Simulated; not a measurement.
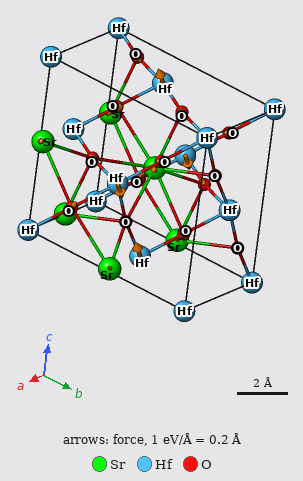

Starting geometry of a defect cell of composition Sr$_{4}$Hf$_{4}$O$_{11}$ (cell charge +2) with the computed forces as orange arrows. A ball-and-stick model of the cell of the calculation, seen slightly off an axis.

Case: O vacancy, atoms relaxed.

Method: DFT PBEsol, scalar-relativistic, plane waves, PAW. (plane-wave cutoff 420 eV; k-point mesh 4 × 4 × 4; occupations gaussian; smearing width 0.05 eV; no spin polarisation; atoms relaxed in a fixed cell; force threshold 0.02 eV/Å; at most 50 steps)

Question: Is this structure relaxed? If not, where do the atoms go?

Answer: It isn't relaxed: the largest force vector, on Hf atoms, is 4.14 eV/Å. The final displacements follow the starting forces only in part (cosine between the two patterns 0.33). The energy falls by 1.802 eV per cell of the calculation in 8 accepted moves (9 points after the start). The largest force component goes from 4.1 to 0.015 eV/Å. The line search rejected the trial step at point 8 of the run, counted from 0. The atom that moves furthest is an O atom (0.52 Å along [0 1 1]). Largest moves by element: O 0.52 Å, Sr 0.30 Å, Hf 0.14 Å. The lattice vectors keep their values. Near-neighbour distances that change, for instance: O–Sr 2.706 → 3.304 Å, O–Sr 3.130 → 2.654 Å, O–Sr 2.706 → 3.179 Å, O–Sr 3.130 → 2.677 Å. Bond angles that change, for instance: Hf–O–Hf 180.0° → 153.1°, Sr–O–Sr 98.5° → 79.8°, Sr–O–Sr 81.8° → 99.3°. Cost: 2.7 min on 4 threads of Intel(R) Xeon(R) Platinum 8488C (Sapphire Rapids) (shared host), peak memory 1.3 GiB.

Limits of the set-up: the periodic images lie only 7.1 Å apart, so the values are limited by the cell's size; the cell is charged, on a uniform background, and energies carry no finite-size correction.
